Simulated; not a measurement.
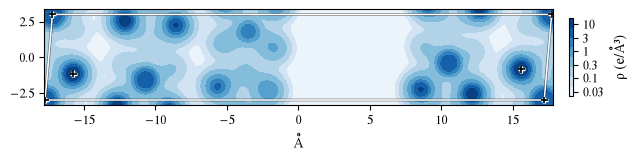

The valence charge density (pseudo) on a plane through atoms (crosses mark nuclei in the plane).

Level of theory: DFT LDA, scalar-relativistic, plane waves, PAW.

Candidates:
A. C, a = 2.52 Å, b = 2.52 Å, c = 12.36 Å, α = 90.00°, β = 90.00°, γ = 60.00°. Space group Fd-3m; computed pressure about −13 GPa in this cell.
B. Te₂Mo, a = 3.47 Å, b = 3.47 Å, c = 34.77 Å, α = 90.00°, β = 90.00°, γ = 120.00°. Space group P-3m1; a structure from a database of computed crystals, not necessarily the ambient phase; changed on purpose from its base cell (volume × 0.94, shape and atoms relaxed); computed without spin polarisation.

### Which system is this?

Candidate B: Te₂Mo on the (111) plane of the conventional cell, which holds Te and Mo. Te–Mo (2.69 Å): the density is about 0.47 e/Å³ at the midpoint.

Time and hardware: of two timed runs behind this (inputs of 12 atoms), the shorter needed 1.2 s of wall time and the longer 2.6 min, on 2 threads of Intel Xeon 6975P-C (Granite Rapids). The hosts were shared, and the program was a development build.
